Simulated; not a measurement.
System: Cr, space group Im-3m (No. 229).

Starting cell:
```yaml
crystal:
  lattice:
    - [-1.40709, 1.40709, 1.40709]
    - [1.40709, -1.40709, 1.40709]
    - [1.40709, 1.40709, -1.40709]
  atoms:
    - { symbol: Cr, position: [0.00000, 0.00000, 0.00000] }
```

Input of one of the runs behind the figure:
```
crystal:
  lattice:
    - [-1.3928710838, 1.3928710838, 1.3928710838]
    - [1.3928710838, -1.3928710838, 1.3928710838]
    - [1.3928710838, 1.3928710838, -1.3928710838]
  atoms:
    - { symbol: Cr, position: [0.0, 0.0, 0.0] }
basis:
  ecutwfc: 420
kpoints:
  mp_grid: { grid: [20, 20, 20] }
hamiltonian:
  xc: pbesol
scf:
  occupations: { method: gaussian, width: 0.1 }
output:
  forces: true
  stress: true
  eigenvalues: true
  write_density: true
  write_potential: true
  elf: true
  volumetric_format: npy
```

Command:
```bash
dft run input.yaml --threads 1 --pin off --max-ram 2560MiB --backend cpu --events-out ev --progress --plain --runs-dir out
```

Calculation: third-order Birch-Murnaghan fit to density functional energies at scaled volumes of the given relaxed cell, shape and atoms relaxed at each volume (as far as symmetry leaves them free); energies count from the fitted minimum; plane waves with PAW datasets, Γ-centred k mesh. Level: PBEsol, no spin polarisation.

| setting | value |
| --- | --- |
| wave cutoff | 420 eV |
| k mesh | 20×20×20 |
| occupations | Gaussian |
| smearing width | 0.1 eV |

Describe the result: the energy above the minimum and pressure against volume. The volume takes the values 9.806, 10.141, 10.475, 10.809, 11.143, 11.478, 11.812, 12.258 Å³/atom.

A third-order Birch–Murnaghan fit gives V0 = 11.14 Å³/atom, B0 = 282 GPa and B′ = 4.2. The energy above the minimum is 176.3 meV/atom at volume 9.806 Å³/atom and 83.3 meV/atom at 12.258 Å³/atom; the lowest computed point is at volume 11.143 Å³/atom (0.0 meV/atom), and no other minimum shows. The pressure falls from 47.11 GPa at volume 9.806 Å³/atom to −21.94 GPa at 12.258 Å³/atom, and changes sign near 11.14 Å³/atom. The solid is metallic at every point.

```json
{"volume (Å³/atom)": "9.806", "energy above the minimum (meV/atom)": "176.3", "pressure (GPa)": "47.11"}
{"volume (Å³/atom)": "10.141", "energy above the minimum (meV/atom)": "93.6", "pressure (GPa)": "32.47"}
{"volume (Å³/atom)": "10.475", "energy above the minimum (meV/atom)": "39.2", "pressure (GPa)": "19.92"}
{"volume (Å³/atom)": "10.809", "energy above the minimum (meV/atom)": "9.2", "pressure (GPa)": "9.17"}
{"volume (Å³/atom)": "11.143", "energy above the minimum (meV/atom)": "0.0", "pressure (GPa)": "0.00"}
{"volume (Å³/atom)": "11.478", "energy above the minimum (meV/atom)": "8.5", "pressure (GPa)": "-7.84"}
{"volume (Å³/atom)": "11.812", "energy above the minimum (meV/atom)": "32.1", "pressure (GPa)": "-14.53"}
{"volume (Å³/atom)": "12.258", "energy above the minimum (meV/atom)": "83.3", "pressure (GPa)": "-21.94"}
```

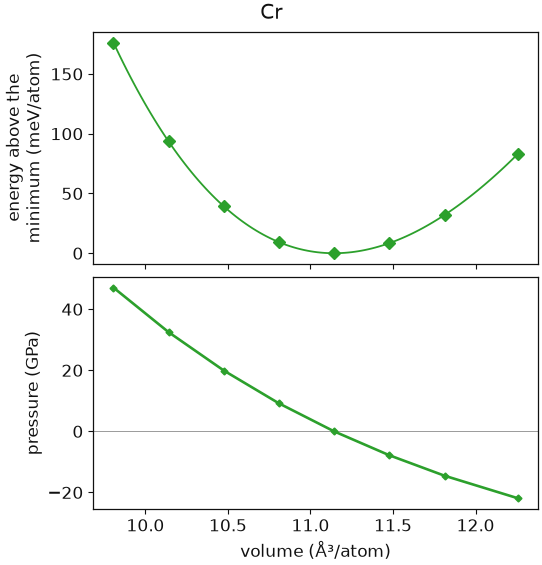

Keep in mind: no spin polarisation, a magnetic state may lie lower.

Run times: 7 of the runs behind this (PBEsol single point) needed 4.7 to 6.7 s of wall time each (median 5.2 s), on one thread of AMD EPYC (Zen 3) or Intel Xeon at 2.5 GHz (Skylake/Cascade Lake). The hosts were shared with other jobs. The program was a development build.
